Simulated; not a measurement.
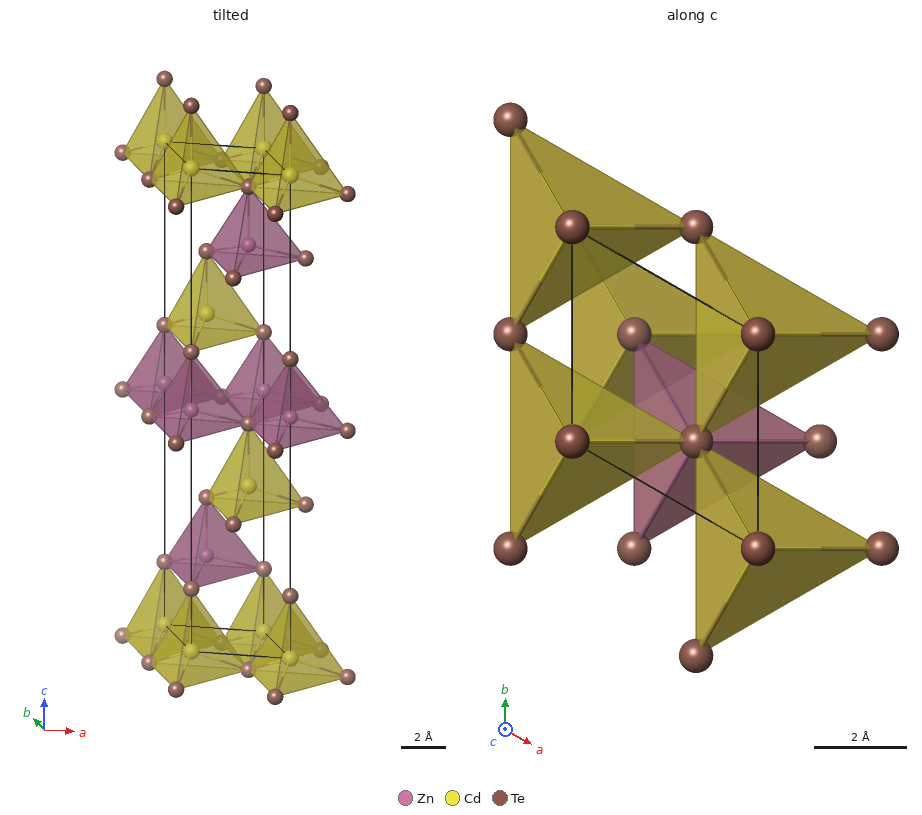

The image is a polyhedral drawing of a crystal, viewed slightly off an axis and along the c axis. One conventional unit cell is framed, with atoms on its boundary repeated. Some neighbours outside the box are added.

State composition, symmetry and coordination.

- Chemical formula ZnCdTe₂.
- It belongs to space group R3m (No. 160) and has a rhombohedral (trigonal R) lattice.
- It has 12 atoms to the cell (3 Zn, 3 Cd, 6 Te).
- The polyhedra are CdTe4 tetrahedra and ZnTe4 tetrahedra; they share corners.
- Zn bonds to four Te in a tetrahedral arrangement at about 2.8 Å. The Cd atoms are each bonded to four Te in a tetrahedral arrangement at about 2.9 Å. Te takes two kinds of site: 3a with three Zn and one Cd in a tetrahedral arrangement (about 2.8 Å to Zn, 3.0 Å to Cd); 3a with three Cd and one Zn in a tetrahedral arrangement (about 2.9 Å to Cd, 2.8 Å to Zn).
- The bonds build a three-dimensional framework.

The initial geometry was a structure listed in the Materials Project. The cell was then strained or its atoms displaced on purpose. The program was used for an electronic-structure calculation on it.

At this level of theory the cell isn't at rest (stretched, at -4 GPa), so its distances can differ from those at equilibrium, the more so the softer the solid.

Cost: the r2SCAN single point behind this (4 atoms in its input) took 85 s on one thread (processor not recorded). The program was a development build.
